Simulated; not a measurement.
Band edges of a MoS2 monolayer (space group of the slab cell P-6m2).

The calculation's input:

```yaml
crystal:
  lattice:
    - [3.18401552, 0.0, 0.0]
    - [-1.59200776, 2.75743833, 0.0]
    - [0.0, 0.0, 16.10328477]
  atoms:
    - { symbol: Mo, position: [0.0, 0.0, 0.5] }
    - { symbol: S, position: [0.33333333, 0.66666667, 0.59637676] }
    - { symbol: S, position: [0.33333333, 0.66666667, 0.40362324] }
basis:
  ecutwfc: 420
kpoints:
  mp_grid: { grid: [24, 24, 1] }
hamiltonian:
  xc: pbe
scf:
  occupations: { method: gaussian, width: 0.05 }
output:
  forces: true
  eigenvalues: true
  eigenstates:
    nscf_kmesh: { grid: [72, 72, 1] }
    top_band: c6
    de_dk: true
    localisation: true
checkpoint:
  write: ck
  compress: false
  write_wavefunctions: false
  write_every: 100000
```

Launched as:

```sh
dft run input.yaml --threads 1 --pin off --max-ram 3072MiB --backend cpu --events-out ev --progress --plain --runs-dir out
```

Method: DFT PBE, scalar-relativistic, plane waves, PAW; levels and slopes on a dense k mesh at the converged density. No spin polarisation. Mesh 72×72×1, interpolated with the band slopes. Unrelaxed database geometry. The cell comes from a database of computed structures, not from a measurement.

Masses come from a second pass at points close to the extrema; at the energies drawn a band may no longer be parabolic.

The gap is indirect, 1.59 eV at this level of theory, which underestimates gaps and can reorder valleys that lie close.

Valence band: one maximum at Γ, mass 2.92 mₑ in all directions; two equivalent maxima at K, 0.07 eV below the edge, mass 0.55 mₑ in all directions. Band 13 forms the valence edge.
Conduction band: two equivalent minima at K, mass 0.43 mₑ in all directions; six equivalent minima on the K–Γ line, 0.34 eV above the edge, principal masses 0.60 and 1.27 mₑ. Band 14 forms the conduction edge.

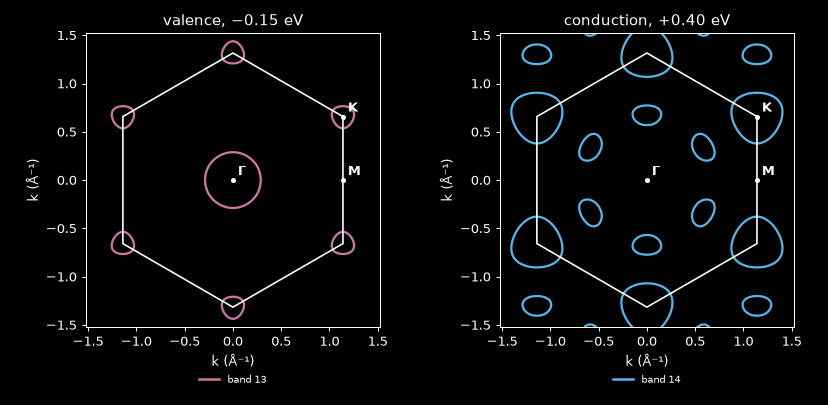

Constant-energy contours near the two band edges, measured from each edge.

Spin-orbit coupling, left out here, can change the gap, its kind, the place of the band edges and the masses, since the compound holds Mo.

Time and hardware: the run behind this (3 atoms in its input) took 1.7 min (wall time) on one thread of Arm Neoverse V2, with a peak memory of 0.86 GiB. The host was shared, and the program was a development build.
